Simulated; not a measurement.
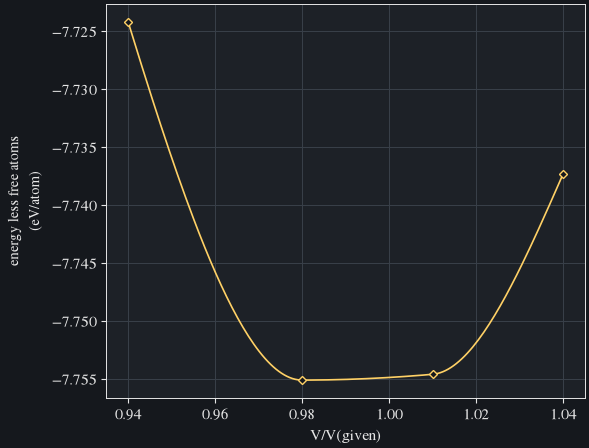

The picture above shows the energy less free atoms against V/V(given) for IrO₂, space group P4_2/mnm (No. 136).

Starting cell:
```xyz
6
Lattice="4.4990 0.0000 0.0000 0.0000 4.4990 0.0000 0.0000 0.0000 3.1460" Properties=species:S:1:pos:R:3 pbc="T T T"
Ir    0.0000    0.0000    0.0000
Ir    2.2495    2.2495    1.5730
O     1.3992    1.3992    0.0000
O     0.8503    3.6487    1.5730
O     3.0998    3.0998    0.0000
O     3.6487    0.8503    1.5730
```

Computed with an electronic-structure code: periodic Kohn-Sham DFT of a crystal at fixed atoms, scaled to the stated factor times the given cell; pressure positive in compression, energy less spherical unpolarised free atoms. Level: PBEsol.

- method: all-electron LAPW
- relativity: scalar
- k mesh: 8×8×11
- occupations: Fermi–Dirac
- smearing width: 0.05 eV
- basis error target: 0.5 (meV/atom)
- nucleus: Gaussian

V(given) is 10.61 Å³/atom.

From this curve and the settings, what does the calculation give for the pressure at the same points?

The pressure falls from 19.4 GPa at V/V(given) 0.94 to −12.4 GPa at 1.04, and changes sign near 0.99.

```
V/V(given)  pressure (GPa)
      0.94            19.4
      0.98             4.4
      1.01            -4.7
      1.04           -12.4
```

Note: no spin-orbit coupling on heavy atoms; the atomic fractions, and in a volume scan the shape, are frozen while scaling, which makes layered, chain and framework solids too stiff.

Run times: 4 timed runs behind this (inputs of 6 atoms) took 71 to 77 s of wall time each, on 2 threads of Intel Xeon 6975P-C (Granite Rapids). Launch command: `dft run input.yaml --threads 2 --pin off --max-ram 8192MiB --backend cpu --events-out ev --progress --plain --runs-dir out`. The hosts were shared with other jobs. The program was a development build.
